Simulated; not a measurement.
**What a change does: single-point calculation on WSi$_{2}$**

System: WSi$_{2}$ (I4/mmm, 3 atoms in the cell).
Method of the first run: DFT PBE, scalar-relativistic, plane waves, PAW, no spin polarisation.

The structure derives from an entry of the Crystallography Open Database. Text and figures count atoms from 1; the logs count them from 0 in places.

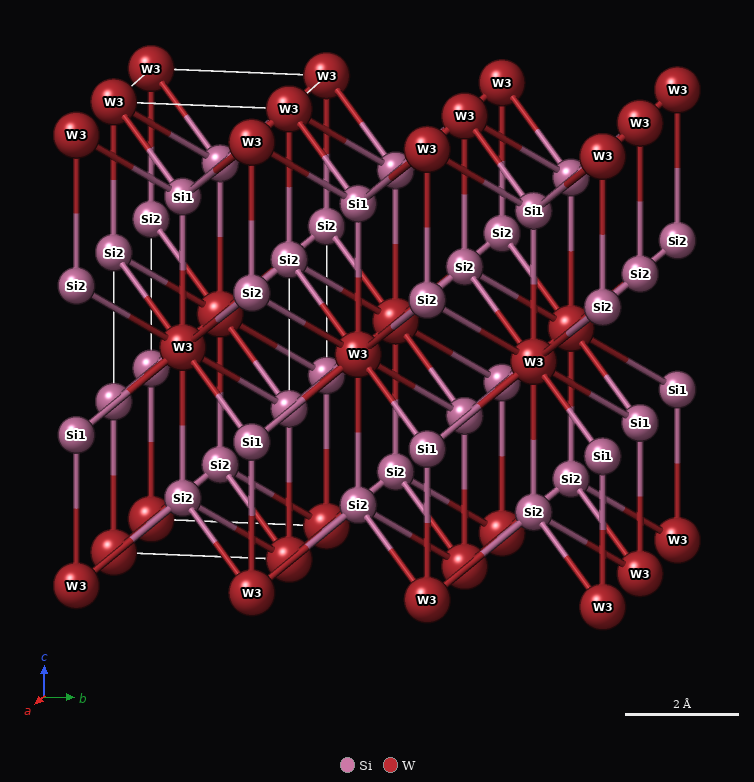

The structure as given in the input (ball-and-stick view of the cell 2 times as large as that of the calculation, set on its symmetry axes, repeated 2 × 3 × 1, seen slightly off an axis; atoms are numbered from 1 in the order of the input).

## Input file, the first run
```yaml
crystal:
  lattice:
    - [-1.5884528176, 1.5884528176, 4.0634586864]
    - [1.5884528176, -1.5884528176, 4.0634586864]
    - [1.5884528176, 1.5884528176, -4.0634586864]
  atoms:
    - { symbol: Si, position: [0.3345744059, 0.3345744059, 0.0] }
    - { symbol: Si, position: [0.6654255941, 0.6654255941, 0.0] }
    - { symbol: W, position: [0.0, 0.0, 0.0] }
basis:
  ecutwfc: 420
kpoints:
  mp_grid: { grid: [22, 22, 22] }
hamiltonian:
  xc: pbe
scf:
  occupations: { method: gaussian, width: 0.15 }
output:
  forces: true
  stress: true
  eigenvalues: true
```

Command:
```bash
dft run input.yaml --threads 1 --pin off --max-ram 2560MiB --backend cpu --events-out ev --progress --plain --runs-dir out
```

Hardware: 1 thread of Intel Xeon (Granite Rapids), 32 GiB of memory available, shared host.

## Output, shortened to warnings, some set-up lines, iterations and results (the first run)
```
Basis set: ecut = 420 eV, 793 PW (Γ), FFT grids on a1+a3, a2+a3, a3, exchange–correlation on 48×48×64 points (8 copies of the dense FFT grid, shifted against one another)
Symmetry: 16 space group operations
k-points: 834 of 10648
Initial density: superposition of atomic densities (neutral atoms: chi_scale 0, normalization atom), corrected by the library's trained network
[...]
SCF iter   1: F=—  HF=-11657.385349 eV  |F-HF|=—  |Δ(HF+E_count)|=         —  Δρ=3.37e-3  dr2=2.65e-3  ethr=1.77e-3  ⟨swp⟩=5.0  Hψ=71016  notcnv=0
SCF iter   2: F=—  HF=-11657.385513 eV  |F-HF|=—  |Δ(HF+E_count)|=   1.64e-4  Δρ=1.93e-3  dr2=1.05e-3  ethr=1.20e-5  ⟨swp⟩=1.0  Hψ=19193  notcnv=0
SCF iter   3: F=—  HF=-11657.385510 eV  |F-HF|=—  |Δ(HF+E_count)|=   2.93e-6  Δρ=1.92e-4  dr2=1.61e-5  ethr=4.77e-6  ⟨swp⟩=2.2  Hψ=17393  notcnv=0
SCF iter   4: F=—  HF=-11657.385492 eV  |F-HF|=—  |Δ(HF+E_count)|=   1.80e-5  Δρ=7.17e-5  dr2=1.40e-6  ethr=7.31e-8  ⟨swp⟩=2.3  Hψ=18241  notcnv=0
SCF iter   5: F=—  HF=-11657.385492 eV  |F-HF|=—  |Δ(HF+E_count)|=   3.63e-8  Δρ=1.59e-5  dr2=1.25e-7  ethr=6.38e-9  ⟨swp⟩=2.2  Hψ=18334  notcnv=0
SCF iter   6: F=-11657.385492 eV  HF=-11657.385492 eV  |F-HF|=3.68e-9  |Δ(HF+E_count)|=   1.65e-8  Δρ=2.78e-6  dr2=5.48e-9  ethr=4.55e-10  ⟨swp⟩=4.3  Hψ=42448  notcnv=0
SCF 1 converged in 6 iterations: F = -11657.385492 eV  dr2 = 5.48e-9
SCF converged after 6 iterations
Free energy (F): -11657.385492 eV
Harris-Foulkes:  -11657.385492 eV  (|F-HF|=3.68e-9)
Internal energy: -11657.381205 eV  (E = F + TS)
E sigma→0 (E₀):  -11657.383348 eV
Entropy (-TS):   -0.004287 eV (-1.429 meV/atom)
Fermi energy:    16.554240 eV
--- Per-component energies (eV) ---
  E_band       = -85.028628
  E_kinetic    = 539.976189
  E_local      = -964.902300  (includes V_loc(G=0)·N_el)
  E_nonlocal   = 50.557496
  E_hartree    = 378.896309
  E_xc         = -381.452392
  E_vxc        = -337.963998  (∫ρ·V_xc dr)
  E_paw        = -9588.222879  (= ΣΔE_a)
  E_vpaw       = -130.490553  (= ΣTr[D̂ρ^β])
  E_aug_tail   = -0.000057  (compensation charges beyond the density's cutoff)
  E_ewald      = -1692.233570
  E_smearing   = -0.004287  (= −TS)
  E_closure    = -0.000000  (closes the sum)
  Σ components = -11657.385492   (vs F -11657.385492, Δ=0.00e0)
--- Forces (eV/Å), atoms counted from 1 ---
  atom   1  Si     0.00000000     0.00000000     0.01825179
  atom   2  Si     0.00000000    -0.00000000    -0.01825179
  atom   3  W     -0.00000000     0.00000000     0.00000000
  max |Σ_I F_I| component: 2.78e-17 eV/Å
--- Stress (GPa, compression-positive) ---
        5.655900       0.000000      -0.000000
        0.000000       5.655900       0.000000
       -0.000000       0.000000     -12.166428
  P = ⅓ Tr σ = -0.2849 GPa (-2.849 kbar)
```

The input of the second run differs as follows (lines with − go, lines with + come):
```diff
-    - { symbol: Si, position: [0.3345744059, 0.3345744059, 0.0] }
-    - { symbol: Si, position: [0.6654255941, 0.6654255941, 0.0] }
-    - { symbol: W, position: [0.0, 0.0, 0.0] }
+    - { symbol: Si, position: [0.3345744059, 0.3345744059, 0.0], spin: 0.2 }
+    - { symbol: Si, position: [0.6654255941, 0.6654255941, 0.0], spin: 0.2 }
+    - { symbol: W, position: [0.0, 0.0, 0.0], spin: 0.2 }
-  ecutwfc: 420
+  ecutwfc: "550 eV"
+magnetization:
+  spin_polarized: true
```

How does the second run compare with the first run?

With the same functional and potentials, the second run lies 0.5 meV per atom lower (other lines of the input change too). With spin allowed, the absolute moment of the cell comes to 0.00 μB. The SCF takes 9 iterations against 6. The plane waves at Γ go from 793 to 1195. On the same kind of shared host the second run took about 2.7 times as long. The two runs start from different initial densities, which also moves the count.

## Output, shortened to warnings, some set-up lines, iterations and results (the second run)
```
WARN: the starting moments were not kept: the SCF closed with an absolute magnetisation of 2.6e-7 μB, where they sum to 0.6 μB in size (3 sites). That is at most 0.1 of that sum. Measured as dr2_m measures the in/out step, that magnetisation stands 6.6e-15 eV from none, at or under the dr2_threshold of 1.0e-7 eV: it is no larger than a step whose dr2_m would equal this threshold. The system may …
Basis set: ecut = 550 eV, 1195 PW (Γ), FFT grids on a1+a3, a2+a3, a3, exchange–correlation on 50×50×72 points (8 copies of the dense FFT grid, shifted against one another)
Symmetry: 16 space group operations
k-points: 834 of 10648
Initial density: superposition of atomic densities (chi_scale 0.1, normalization cell)
[...]
SCF iter   1: F=—  HF=-11654.173736 eV  |F-HF|=—  |Δ(HF+E_count)|=         —  Δρ=2.21e-2 (↑2.21e-2 ↓2.00e-2)  dr2=5.63e-1  dr2_m=2.16e-2  M=0.025 μB ∫|m|=0.034 μB  β_m=0.30  …
SCF iter   2: F=—  HF=-11655.642012 eV  |F-HF|=—  |Δ(HF+E_count)|=    1.47e0  Δρ=1.68e-2 (↑1.68e-2 ↓1.55e-2)  dr2=3.36e-1  dr2_m=1.08e-2  M=0.018 μB ∫|m|=0.025 μB  β_m=0.65  …
SCF iter   3: F=—  HF=-11657.373665 eV  |F-HF|=—  |Δ(HF+E_count)|=    1.73e0  Δρ=1.56e-3 (↑1.48e-3 ↓1.56e-3)  dr2=2.02e-3  dr2_m=1.51e-4  M=-0.001 μB ∫|m|=0.002 μB  β_m=0.76  …
SCF iter   4: F=—  HF=-11657.386121 eV  |F-HF|=—  |Δ(HF+E_count)|=   1.25e-2  Δρ=6.50e-4 (↑5.48e-4 ↓6.50e-4)  dr2=8.43e-4  dr2_m=8.12e-6  M=-0.000 μB ∫|m|=0.001 μB  β_m=0.88  …
SCF iter   5: F=—  HF=-11657.386955 eV  |F-HF|=—  |Δ(HF+E_count)|=   8.34e-4  Δρ=1.81e-4 (↑1.81e-4 ↓1.72e-4)  dr2=3.49e-5  dr2_m=1.23e-6  M=-0.000 μB ∫|m|=0.000 μB  β_m=0.88  …
SCF iter   6: F=—  HF=-11657.387008 eV  |F-HF|=—  |Δ(HF+E_count)|=   5.33e-5  Δρ=7.08e-5 (↑7.08e-5 ↓5.76e-5)  dr2=9.23e-6  dr2_m=6.84e-8  M=-0.000 μB ∫|m|=0.000 μB  β_m=0.94  …
SCF iter   7: F=—  HF=-11657.387011 eV  |F-HF|=—  |Δ(HF+E_count)|=   2.42e-6  Δρ=1.01e-5 (↑1.01e-5 ↓8.52e-6)  dr2=2.22e-7  dr2_m=7.74e-10  M=-0.000 μB ∫|m|=0.000 μB  β_m=0.97 …
SCF iter   8: F=—  HF=-11657.387011 eV  |F-HF|=—  |Δ(HF+E_count)|=   2.27e-8  Δρ=8.07e-7 (↑7.58e-7 ↓8.07e-7)  dr2=1.51e-9  dr2_m=3.91e-12  M=0.000 μB ∫|m|=0.000 μB  β_m=0.99  …
SCF iter   9: F=-11657.387011 eV  HF=-11657.387011 eV  |F-HF|=1.89e-10  |Δ(HF+E_count)|=  2.49e-10  Δρ=2.48e-7 (↑2.48e-7 ↓2.33e-7)  dr2=2.29e-10  dr2_m=8.77e-14  M=0.000 μB …
SCF 1 converged in 9 iterations: F = -11657.387011 eV  dr2 = 2.29e-10
the search or the solves at the SCF's close seem to have found levels that the self-consistency loop had missed (the run counts 8). By its estimate they hold under 1e-12 electrons; where the run keeps them, the occupations were computed again with them
WARN: the starting moments were not kept: the SCF closed with an absolute magnetisation of 2.6e-7 μB, where they sum to 0.6 μB in size (3 sites). That is at most 0.1 of that sum. Measured as dr2_m measures the in/out step, that magnetisation stands 6.6e-15 eV from none, at or under the …
SCF converged after 9 iterations
Magnetization: 0.0000 μB (11.0000 up, 11.0000 down)
Absolute magnetization: 0.0000 μB (∫|ρ↑−ρ↓|, with the PAW one-centre terms)
Spin contamination: 0.0000 ħ² per cell (⟨S²⟩ above its minimum at these occupations)
Per-site moments (μB) at R_I (Å): [(-3.671701788751795e-8, 1.0799133741013387), (-3.671701790449091e-8, 1.0799133741013387), (7.228192422278809e-8, 1.0799133741013387)]
Free energy (F): -11657.387011 eV
Harris-Foulkes:  -11657.387011 eV  (|F-HF|=1.89e-10)
Internal energy: -11657.382723 eV  (E = F + TS)
E sigma→0 (E₀):  -11657.384867 eV
Entropy (-TS):   -0.004287 eV (-1.429 meV/atom)
Fermi energy:    16.554216 eV
--- Per-component energies (eV) ---
  E_band       = -85.035272
[...]
```

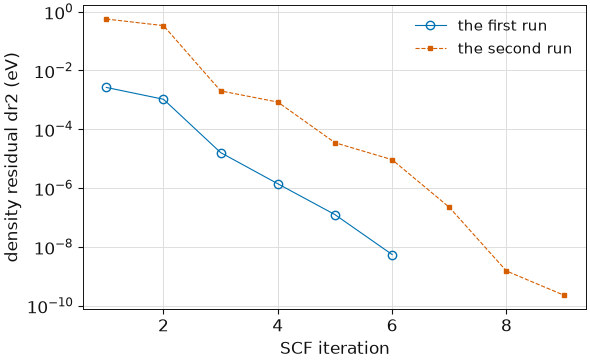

Convergence of the two runs: density residual dr2 against the SCF iteration. The first run takes 6 iterations in all, and the second run takes 9.

## The two runs side by side

| quantity | the first run | the second run |
| --- | --- | --- |
| outcome | converged | converged |
| free energy per atom (eV) | −3885.7952 | −3885.7957 |
| energy per atom, smearing taken to zero (eV) | −3885.7944 | −3885.7950 |
| gap on the mesh (eV) | 0.00 | 0.00 |
| pressure (GPa) | −0.28 | −0.29 |
| largest force (eV/Å) | 0.018 | 0.019 |
| SCF iterations | 6 | 9 |
| irreducible k-points | 834 | 834 |
| plane waves at Γ | 793 | 1195 |
| net moment of the cell (μB) | – | 0.00 |
| absolute moment of the cell (μB) | – | 0.00 |
| wall time (shared host) | 23 s | 63 s |

For both runs: Spin–orbit coupling is left out, which matters for W. For the second run: Warnings: starting moments were lost or changed.
